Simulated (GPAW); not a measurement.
# TbO2 (Fm-3m) in GPAW: notebook

Aim: see how the results for TbO2 move with the level of theory and the settings. Levels: LDA, PBE, r2SCAN. Tasks: band structure.

Everything below comes from runs of GPAW 26.7.0. Logs are shortened: lines on timing, memory, paths and dates and some standing lists are left out, and cuts for length are marked. The log counts tension as positive stress, the text compression.

**The experiment to reproduce.**

From “Strengths of covalent bonds in LnO2 determined from O K-edge XANES spectra using a Hubbard model”, 2023, pmc:10646950, for a powder of TbO2: band gap 2 ± 0.05 eV (optical).

The runs below are set against these values where they give the same quantity.

## (1) Starting point

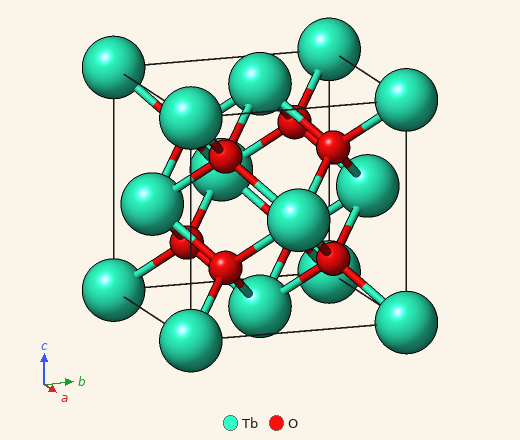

The structure, seen slightly off an axis (terbium teal, oxygen red).

## (2) Band structure, LDA, collinear spin, ferromagnetic start

File run.py:

```python
from ase.dft.bandgap import bandgap
from ase.io import read, write
from ase.units import GPa
from gpaw import GPAW, PW

atoms = read('POSCAR')
atoms.set_initial_magnetic_moments([6.0, 0.0, 0.0])

calc = GPAW(mode=PW(800),
            xc='LDA',
            kpts={'size': (7, 7, 7), 'gamma': True},
            occupations={'name': 'fermi-dirac', 'width': 0.05},
            nbands=31,
            convergence={'density': 1e-05, 'energy': 1e-05},
            maxiter=150,
            txt='gpaw.txt')
atoms.calc = calc
energy = atoms.get_potential_energy()
forces = atoms.get_forces()
stress = atoms.get_stress()
calc.write('gs.gpw')
write('result.traj', atoms)
print(f'Energy: {energy:.6f} eV')
print('Forces (eV/A):')
print(forces.round(4))
print('Stress (GPa):', (stress / GPa).round(3))
print('Moments:', calc.get_magnetic_moments().round(3))
print('Fermi level:', round(calc.get_fermi_level(), 4), 'eV')
print(f'Gap: {bandgap(calc)[0]:.4f} eV, direct: {bandgap(calc, direct=True)[0]:.4f} eV')

path = atoms.cell.bandpath('GXWKGLUWLK,UX', npoints=80, eps=1e-4)
bs_calc = calc.fixed_density(kpts=path, symmetry='off', nbands=44,
                             convergence={'bands': 'CBM+6.0', 'eigenstates': 1e-6}, txt='bands.txt')
bs = bs_calc.band_structure()
bs.write('bs.json')
print(f'Gap on the path: {bandgap(bs_calc)[0]:.4f} eV')
```

File POSCAR:

```
TbO2
1.0
    0.0000000000      2.6100000000      2.6100000000
    2.6100000000      0.0000000000      2.6100000000
    2.6100000000      2.6100000000      0.0000000000
Tb O
1 2
Direct
    0.0000000000      0.0000000000      0.0000000000
    0.7500000000      0.7500000000      0.7500000000
    0.2500000000      0.2500000000      0.2500000000
```

Potentials or basis: the program's PAW data sets (release 1.2.1) made for this functional, pw.

On the command line:

```bash
$ OMP_NUM_THREADS=1 python run.py
```

gpaw.txt:

```text
__  _  _
 | _ |_)|_||  |
 |__||  | ||/\| - 26.7.0

Input parameters:
  mode=PW(ecut=800.0),
  convergence={'density': 1e-05, 'energy': 1e-05},
  kpts=MonkhorstPack(size=(7, 7, 7), gamma=True),
  maxiter=150,
  nbands=31,
  occupations=Occupations(name='fermi-dirac', width=0.05),
  xc=XC(name='LDA')

Diagonalizing LCAO Hamiltonian
Converting LCAO to pw mode

                   O

           O

       Tb

Atoms  # Å, Bohr magnetons
|   | symbol |        x |        y |        z |    initial magnetic moments |
|---|--------|----------|----------|----------|-----------------------------|
| 0 |     Tb | 0.000000 | 0.000000 | 0.000000 | ( 0.0000,  0.0000,  6.0000) |
| 1 |      O | 3.915000 | 3.915000 | 3.915000 | ( 0.0000,  0.0000,  0.0000) |
| 2 |      O | 1.305000 | 1.305000 | 1.305000 | ( 0.0000,  0.0000,  0.0000) |

Unit cell  # Å
| periodic |        x |        y |        z |  lengths |    angles |
|----------|----------|----------|----------|----------|-----------|
|      yes | 0.000000 | 2.610000 | 2.610000 | 3.691097 | 60.000000 |
|      yes | 2.610000 | 0.000000 | 2.610000 | 3.691097 | 60.000000 |
|      yes | 2.610000 | 2.610000 | 0.000000 | 3.691097 | 60.000000 |

Number of symmetries: 48
Symmetry operations  # r_c * U_cc + t_c -> r_c
|    | kind |            matrix            |
|----|------|------------------------------|
|  0 |  σ   |  1, 0, 0,  1, 0,-1,  1,-1, 0 |
|  1 |  C2  |  1, 0, 0,  1,-1, 0,  1, 0,-1 |
|  2 |  E   |  1, 0, 0,  0, 1, 0,  0, 0, 1 |
|  3 |  σ   |  1, 0, 0,  0, 0, 1,  0, 1, 0 |
|  4 |  C4  |  1, 0,-1,  1, 0, 0,  1,-1, 0 |
|  5 |  S6  |  1, 0,-1,  1,-1, 0,  1, 0, 0 |
|  6 |  σ   |  1, 0,-1,  0, 1,-1,  0, 0,-1 |
|  7 |  C3  |  1, 0,-1,  0, 0,-1,  0, 1,-1 |
|  8 |  S6  |  1,-1, 0,  1, 0, 0,  1, 0,-1 |
|  9 |  C4  |  1,-1, 0,  1, 0,-1,  1, 0, 0 |
| 10 |  C3  |  1,-1, 0,  0,-1, 1,  0,-1, 0 |
| 11 |  σ   |  1,-1, 0,  0,-1, 0,  0,-1, 1 |
| 12 |  σ   |  0, 1, 0,  1, 0, 0,  0, 0, 1 |
| 13 |  C4  |  0, 1, 0,  0, 1,-1, -1, 1, 0 |
| 14 |  C3  |  0, 1, 0,  0, 0, 1,  1, 0, 0 |
| 15 |  S6  |  0, 1, 0, -1, 1, 0,  0, 1,-1 |
| 16 |  C2  |  0, 1,-1,  1, 0,-1,  0, 0,-1 |
| 17 |  σ   |  0, 1,-1,  0, 1, 0, -1, 1, 0 |
| 18 |  S4  |  0, 1,-1,  0, 0,-1,  1, 0,-1 |
| 19 |  C4  |  0, 1,-1, -1, 1, 0,  0, 1, 0 |
| 20 |  C3  |  0, 0, 1,  1, 0, 0,  0, 1, 0 |
| 21 |  σ   |  0, 0, 1,  0, 1, 0,  1, 0, 0 |
| 22 |  S6  |  0, 0, 1,  0,-1, 1, -1, 0, 1 |
| 23 |  C4  |  0, 0, 1, -1, 0, 1,  0,-1, 1 |
| 24 |  S4  |  0, 0,-1,  1, 0,-1,  0, 1,-1 |
| 25 |  C3  |  0, 0,-1,  0, 1,-1,  1, 0,-1 |
| 26 |  C2  |  0, 0,-1,  0,-1, 0, -1, 0, 0 |
| 27 |  S6  |  0, 0,-1, -1, 0, 0,  0,-1, 0 |
| 28 |  S4  |  0,-1, 1,  1,-1, 0,  0,-1, 0 |
| 29 |  C4  |  0,-1, 1,  0, 0, 1, -1, 0, 1 |
| 30 |  C2  |  0,-1, 1,  0,-1, 0,  1,-1, 0 |
| 31 |  σ   |  0,-1, 1, -1, 0, 1,  0, 0, 1 |
| 32 |  C3  |  0,-1, 0,  1,-1, 0,  0,-1, 1 |
| 33 |  S6  |  0,-1, 0,  0, 0,-1, -1, 0, 0 |
| 34 |  S4  |  0,-1, 0,  0,-1, 1,  1,-1, 0 |
| 35 |  C2  |  0,-1, 0, -1, 0, 0,  0, 0,-1 |
| 36 |  C2  | -1, 1, 0,  0, 1, 0,  0, 1,-1 |
| 37 |  S6  | -1, 1, 0,  0, 1,-1,  0, 1, 0 |
| 38 |  S4  | -1, 1, 0, -1, 0, 1, -1, 0, 0 |
| 39 |  C3  | -1, 1, 0, -1, 0, 0, -1, 0, 1 |
| 40 |  S6  | -1, 0, 1,  0, 0, 1,  0,-1, 1 |
| 41 |  C2  | -1, 0, 1,  0,-1, 1,  0, 0, 1 |
| 42 |  C3  | -1, 0, 1, -1, 1, 0, -1, 0, 0 |
| 43 |  S4  | -1, 0, 1, -1, 0, 0, -1, 1, 0 |
| 44 |  C2  | -1, 0, 0,  0, 0,-1,  0,-1, 0 |
| 45 |  i   | -1, 0, 0,  0,-1, 0,  0, 0,-1 |
| 46 |  σ   | -1, 0, 0, -1, 1, 0, -1, 0, 1 |
| 47 |  C2  | -1, 0, 0, -1, 0, 1, -1, 1, 0 |

BZ-sampling:
  Number of BZ points: 343
  Number of IBZ points: 20

  Monkhorst-Pack size: [7, 7, 7]
  Monkhorst-Pack shift: [0, 0, 0]

K-points  # in reciprocal-cell coordinates
|     |                                coordinates |     weight |
|-----|--------------------------------------------|------------|
|   0 | (  0.00000000,   0.00000000,   0.00000000) | 0.00291545 |
|   1 | (  0.14285714,   0.14285714,   0.00000000) | 0.01749271 |
|   2 | (  0.14285714,   0.14285714,   0.14285714) | 0.02332362 |
|   3 | (  0.28571429,   0.14285714,   0.14285714) | 0.03498542 |
|   4 | (  0.28571429,   0.28571429,   0.00000000) | 0.01749271 |
|   5 | (  0.28571429,   0.28571429,   0.14285714) | 0.06997085 |
|   6 | (  0.28571429,   0.28571429,   0.28571429) | 0.02332362 |
|   7 | (  0.42857143,  -0.28571429,  -0.28571429) | 0.03498542 |
|   8 | (  0.42857143,   0.28571429,  -0.42857143) | 0.13994169 |
|   9 | (  0.42857143,   0.28571429,  -0.28571429) | 0.06997085 |
| ... |                                            |            |
|  19 | (  0.42857143,   0.42857143,   0.42857143) | 0.02332362 |

Plane wave coefficients: 1849
Cutoff: 800.0 eV

Spin-components: 2 (collinear spins)
Bands:           31
Projectors:      18
Spin-degeneracy: 1
Datatype:        complex128

Parallelization:
  kpt:    1
  domain: 1
  band:   1

Density:
  Valence electrons: 31.0
  Components: 2
  Grid points: [25 25 25]
  Charge: 0.0  # |e|

Potential:
  Grid points: [25 25 25]

species:
  Tb:
    name:    Terbium
    Z:       65.0
    valence: 19
    core:    46
    charge:  0.0  # [|e|]
    compensation charges:
      type: gauss
      rc: 0.35  # [Å]
      lmax: 2
    cutoffs:
      filter: 1.17  # [Å]
      core: 1.82  # [Å]
    projectors
    | kind |    occ | energy [eV] | rcut [Å] |
    |------|--------|-------------|----------|
    |   5s |  2.000 |     -47.627 |    1.164 |
    |   6s |  2.000 |      -3.852 |    1.164 |
    |   5p |  6.000 |     -24.950 |    1.164 |
    |   6p |  0.000 |      -1.220 |    1.164 |
    |   5d |  0.000 |      -1.462 |    1.164 |
    |   4f |  9.000 |      -3.233 |    1.164 |
    |    d |        |      25.749 |    1.164 |
    |    f |        |      23.978 |    1.164 |

    Using partial waves for Tb as LCAO basis

  O:
    name:    Oxygen
    Z:       8.0
    valence: 6
    core:    2
    charge:  0.0  # [|e|]
    compensation charges:
      type: gauss
      rc: 0.21  # [Å]
      lmax: 2
    cutoffs:
      filter: 1.17  # [Å]
      core: 0.83  # [Å]
    projectors
    | kind |    occ | energy [eV] | rcut [Å] |
    |------|--------|-------------|----------|
    |   2s |  2.000 |     -23.752 |    0.688 |
    |   2p |  4.000 |      -9.195 |    0.598 |
    |    s |        |       3.459 |    0.688 |
    |    p |        |      18.016 |    0.598 |
    |    d |        |       0.000 |    0.619 |

    Using partial waves for O as LCAO basis

Reference energy: -322460.862154  # eV

eigensolver:
  PPCG
  Converge bands: occupied
  niter=2

density mixing:
  MSR1-Mixer
  Pratt-step length: 0.05
  Maximum mixing coefficient: 0.75
  Old densities: 10
  SVD Regularization: 0.005
  Good broyden scale: 1.0
  Trust region scale: 1.0
  Backstep threshold: 4.0
  History deletion threshold: 6.0
  Fourier metric: weight=20.0, sigma=0.015

occupation numbers:
  Fermi-Dirac:
    width: 0.0500  # eV

poisson solver:
  ecut: 6400.0  # eV

xc functional:
  name: None

convergence criteria:
- Maximum integral of absolute [dens]ity change: 1e-05 electrons / valence electron
- Maximum [total energy] change in last 3 cyles: 1e-05 eV / valence electron
- Maximum integral of absolute [eigenst]ate change: 4e-08 eV^2 / valence electron
maximum number of iterations: 150

SCF iterations
|iter     | |      energy | eigst |  dens |  magmom |
|---------|-|-------------|-------|-------|---------|
|iter:   1| |  -31.015316 | -0.10 |       |  +5.8353|
|iter:   2| |  -30.023177 | -1.99 | -0.76 |  +5.8935|
|iter:   3| |  -29.495735 | -1.59 | -0.83 |  +6.2977|
|iter:   4| |  -30.274875 | -1.55 | -0.92 |  +6.1456|
|iter:   5| |  -29.933065 | -2.48 | -0.94 |  +6.3178|
|iter:   6| |  -29.164777 | -1.87 | -1.09 |  +6.5424|
|iter:   7| |  -29.163485 | -3.02 | -1.61 |  +6.7492|
|iter:   8| |  -29.219504 | -2.86 | -1.67 |  +6.8592|
|iter:   9| |  -29.170315 | -3.45 | -1.61 |  +6.8899|
|iter:  10| |  -29.169172 | -4.59 | -2.20 |  +6.9575|
|iter:  11| |  -29.169472 | -5.29 | -2.95 |  +6.9775|
|iter:  12| |  -29.169626 | -6.21 | -3.02 |  +6.9764|
|iter:  13| |  -29.169607c| -8.19c| -4.11 |  +6.9748|
|iter:  14| |  -29.169613c| -8.22c| -4.41 |  +6.9746|
|iter:  15| |  -29.169613c| -9.05c| -5.23c|  +6.9745|

Converged in 15 steps
Energy contributions relative to reference atoms: (reference = -322460.862154)

Energy contributions:
  Kinetic:         -90.992945
  Coulomb:          77.080722
  Zero:              3.225538
  External:          0.000000
  Xc:              -18.480236
  Entropy:          -0.005383
  Spinorbit:         0.000000
  ----------------------------
  Free energy:     -29.172304
  Extrapolated:    -29.169613

dipole moment: (-28.808897, -28.808897, -28.808897)  # |e|*Ang

Total magnetic moment: (0.000000, 0.000000, 6.974468)

Local magnetic moments
|        x |        y |        z |
|----------|----------|----------|
| 0.000000 | 0.000000 | 6.213225 |  # Tb   0
| 0.000000 | 0.000000 | 0.222904 |  # O    1
| 0.000000 | 0.000000 | 0.222904 |  # O    2

Fermi level: 8.214
Eigenvalues  # (at kpt = [0.000, 0.000, 0.000])
| band index |      eig [eV] | occ [0-1] |      eig [eV] | occ [0-1] |
|------------|---------------|-----------|---------------|-----------|
|          0 |       -36.622 |     1.000 |       -34.017 |     1.000 |
|        ... |               |           |               |           |
|          8 |         3.466 |     1.000 |         3.959 |     1.000 |
|          9 |         3.605 |     1.000 |         7.250 |     1.000 |
|         10 |         3.605 |     1.000 |         7.250 |     1.000 |
|         11 |         3.605 |     1.000 |         7.250 |     1.000 |
|         12 |         3.767 |     1.000 |         8.513 |     0.003 |
|         13 |         3.767 |     1.000 |         8.513 |     0.003 |
|         14 |         3.767 |     1.000 |         8.513 |     0.003 |
|         15 |         4.057 |     1.000 |         8.816 |     0.000 |
|         16 |         7.832 |     1.000 |         9.525 |     0.000 |
|         17 |         7.832 |     1.000 |         9.525 |     0.000 |
|         18 |         7.832 |     1.000 |         9.525 |     0.000 |
|         19 |        13.650 |     0.000 |        14.334 |     0.000 |
|         20 |        13.650 |     0.000 |        14.334 |     0.000 |
|         21 |        14.542 |     0.000 |        14.847 |     0.000 |
|         22 |        19.951 |     0.000 |        21.014 |     0.000 |
|        ... |               |           |               |           |
|         30 |        33.828 |     0.000 |        34.501 |     0.000 |

Gap: 0.197 eV
Transition (v -> c):
  (s=0, k=15, n=18, [0.43, 0.43, -0.14]) -> (s=1, k=16, n=12, [0.43, 0.43, 0.00])
Direct/indirect transitions are different
Direct gap: 0.271 eV
Transition at: (s=0->1, k=15, n=18, [0.43, 0.43, -0.14])

Forces  # eV/Ang
|        x |       y |        z |
|----------|---------|----------|
|  0.00000 | 0.00000 | -0.00000 |  # Tb   0
| -0.00000 | 0.00000 |  0.00000 |  # O    1
|  0.00000 | 0.00000 |  0.00000 |  # O    2

Stress tensor  # eV/Ang^3
|         x |         y |         z |
|-----------|-----------|-----------|
| -0.005513 |  0.000000 |  0.000000 |
|  0.000000 | -0.005513 |  0.000000 |
|  0.000000 |  0.000000 | -0.005513 |

# Writing to gs.gpw (mode='')
```

Wall time 2.5 min (1 thread of Arm Neoverse V2, shared host); peak memory 0.53 GiB.

What came out:

```yaml
Free_energy: -29.1723 eV
Pressure: 0.9 GPa
Band_gap_on_the_k_mesh: 0.20 eV, indirect (least direct gap 0.27 eV)
Band_gap_along_the_path: 0.12 eV, direct
Net_moment: 6.97 μB per cell
Site_moments: Tb +6.21; O +0.22 μB
```

Levels at the corners of the path, in eV from the valence-band top:
Spin up:
```tsv
point	band 17	band 18	band 19	band 20	band 21
Γ	-0.42	-0.42	-0.42	5.40	5.40
X	-1.41	-1.41	0.00	4.95	7.34
W	-1.92	-1.28	-0.18	5.68	6.85
K	-1.97	-1.09	-0.27	5.35	7.05
Γ	-0.42	-0.42	-0.42	5.40	5.40
L	-1.85	-1.20	-1.20	6.15	6.15
U	-1.97	-1.09	-0.27	5.35	7.05
W	-1.92	-1.28	-0.18	5.68	6.85
L	-1.85	-1.20	-1.20	6.15	6.15
K	-1.97	-1.09	-0.27	5.35	7.05
U	-1.97	-1.09	-0.27	5.35	7.05
X	-1.41	-1.41	0.00	4.95	7.34
```
Spin down:
| point | band 8 | band 9 | band 10 | band 11 | band 12 | band 13 | band 14 | band 15 | band 16 | band 17 |
| --- | --- | --- | --- | --- | --- | --- | --- | --- | --- | --- |
| Γ | -4.30 | -4.30 | -1.00 | -1.00 | -1.00 | 0.26 | 0.26 | 0.26 | 0.56 | 1.27 |
| X | -2.16 | -2.16 | -0.90 | -0.83 | -0.83 | 0.12 | 0.23 | 0.23 | 0.33 | 0.55 |
| W | -3.40 | -1.64 | -1.64 | -0.99 | -0.69 | 0.22 | 0.25 | 0.25 | 0.37 | 0.46 |
| K | -2.66 | -2.14 | -1.57 | -1.04 | -0.53 | 0.23 | 0.24 | 0.27 | 0.38 | 0.40 |
| Γ | -4.30 | -4.30 | -1.00 | -1.00 | -1.00 | 0.26 | 0.26 | 0.26 | 0.56 | 1.27 |
| L | -3.33 | -2.02 | -1.86 | -1.40 | -1.40 | 0.18 | 0.23 | 0.23 | 0.26 | 0.90 |
| U | -2.66 | -2.14 | -1.57 | -1.04 | -0.53 | 0.23 | 0.24 | 0.27 | 0.38 | 0.40 |
| W | -3.40 | -1.64 | -1.64 | -0.99 | -0.69 | 0.22 | 0.25 | 0.25 | 0.37 | 0.46 |
| L | -3.33 | -2.02 | -1.86 | -1.40 | -1.40 | 0.18 | 0.23 | 0.23 | 0.26 | 0.90 |
| K | -2.66 | -2.14 | -1.57 | -1.04 | -0.53 | 0.23 | 0.24 | 0.27 | 0.38 | 0.40 |
| U | -2.66 | -2.14 | -1.57 | -1.04 | -0.53 | 0.23 | 0.24 | 0.27 | 0.38 | 0.40 |
| X | -2.16 | -2.16 | -0.90 | -0.83 | -0.83 | 0.12 | 0.23 | 0.23 | 0.33 | 0.55 |

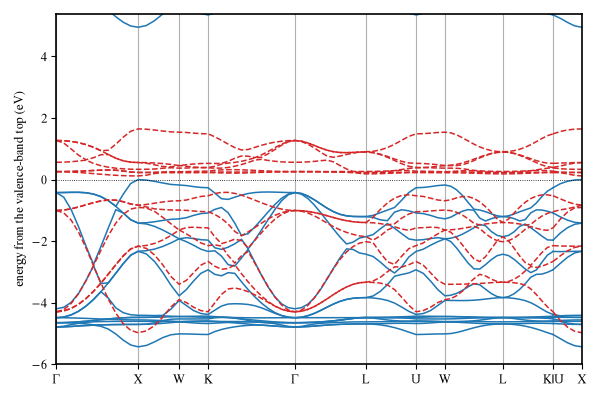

Bands along the path; spin up solid blue, spin down dashed red. Deeper bands lie below the picture.

Caveat: one-centre terms of the f shell are cut off; the magnetic or orbital state may not be the lowest; spin-orbit coupling is left out, which moves the levels of the heavy elements; without U or exact exchange the open f shell lies at the Fermi level, which spoils levels, moments and volumes. The state reached can hang on the start; a lower one may exist.

## (3) Band structure, PBE, collinear spin, ferromagnetic start

Edit run.py of step 2 so:

```diff
@@ -1,3 +1,4 @@
+from ase import Atoms
 from ase.dft.bandgap import bandgap
-from ase.io import read, write
+from ase.io import write
 from ase.units import GPa
@@ -5,3 +6,10 @@
 
-atoms = read('POSCAR')
+atoms = Atoms(['Tb', 'O', 'O'],
+              cell=[[0.0, 2.61, 2.61],
+                    [2.61, 0.0, 2.61],
+                    [2.61, 2.61, 0.0]],
+              scaled_positions=[[0.0, 0.0, 0.0],
+                                [0.75, 0.75, 0.75],
+                                [0.25, 0.25, 0.25]],
+              pbc=True)
 atoms.set_initial_magnetic_moments([6.0, 0.0, 0.0])
@@ -9,3 +17,3 @@
 calc = GPAW(mode=PW(800),
-            xc='LDA',
+            xc='PBE',
             kpts={'size': (7, 7, 7), 'gamma': True},
```

Potentials or basis: GPAW PAW data sets (gpaw-data 1.2.1), pw.

On the command line:

```bash
$ OMP_NUM_THREADS=1 python run.py
```

It took 2.6 min on 1 thread of Arm Neoverse V2, shared host; peak memory 0.53 GiB.

The run converged. Its results:

```
Free energy             : -26.7671 eV
Pressure                : 13.9 GPa
Band gap on the k mesh  : 0.25 eV, indirect (least direct gap 0.32 eV)
Band gap along the path : 0.18 eV, direct
Net moment              : 6.98 μB per cell
Site moments            : Tb +6.23; O +0.22 μB
```

Levels at the corners of the path, in eV from the valence-band top:
Spin up:
```csv
point,band 17,band 18,band 19,band 20,band 21
Γ,-0.42,-0.42,-0.42,5.55,5.55
X,-1.38,-1.38,0.00,5.15,7.46
W,-1.90,-1.25,-0.18,5.86,6.99
K,-1.93,-1.06,-0.26,5.53,7.18
Γ,-0.42,-0.42,-0.42,5.55,5.55
L,-1.84,-1.20,-1.20,6.29,6.29
U,-1.93,-1.06,-0.26,5.53,7.18
W,-1.90,-1.25,-0.18,5.86,6.99
L,-1.84,-1.20,-1.20,6.29,6.29
K,-1.93,-1.06,-0.26,5.53,7.18
U,-1.93,-1.06,-0.26,5.53,7.18
X,-1.38,-1.38,0.00,5.15,7.46
```
Spin down:
```tsv
point	band 9	band 10	band 11	band 12	band 13	band 14	band 15	band 16
Γ	-4.23	-0.97	-0.97	-0.97	0.31	0.31	0.31	0.61
X	-2.13	-0.87	-0.81	-0.81	0.18	0.28	0.28	0.38
W	-1.60	-1.60	-0.96	-0.67	0.28	0.30	0.30	0.43
K	-2.10	-1.53	-1.01	-0.51	0.28	0.29	0.33	0.43
Γ	-4.23	-0.97	-0.97	-0.97	0.31	0.31	0.31	0.61
L	-1.97	-1.81	-1.36	-1.36	0.24	0.28	0.28	0.32
U	-2.10	-1.53	-1.01	-0.51	0.28	0.29	0.33	0.43
W	-1.60	-1.60	-0.96	-0.67	0.28	0.30	0.30	0.43
L	-1.97	-1.81	-1.36	-1.36	0.24	0.28	0.28	0.32
K	-2.10	-1.53	-1.01	-0.51	0.28	0.29	0.33	0.43
U	-2.10	-1.53	-1.01	-0.51	0.28	0.29	0.33	0.43
X	-2.13	-0.87	-0.81	-0.81	0.18	0.28	0.28	0.38
```

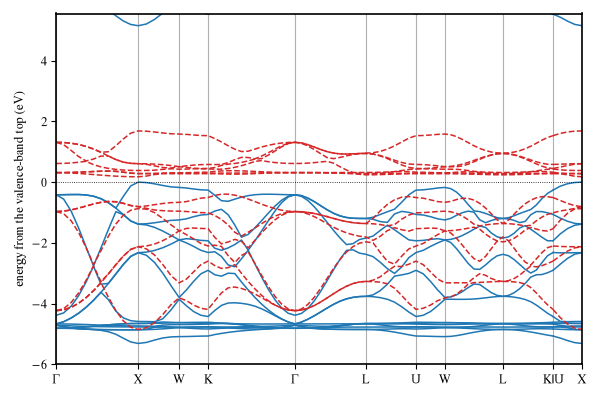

Bands along the path; spin up solid blue, spin down dashed red. Deeper bands lie below the picture.

Caveat: one-centre terms of the f shell are cut off; the magnetic or orbital state may not be the lowest; spin-orbit coupling is left out, which moves the levels of the heavy elements; without U or exact exchange the open f shell lies at the Fermi level, which spoils levels, moments and volumes. The state reached can hang on the start; a lower one may exist.

[end of part 1 of 2]
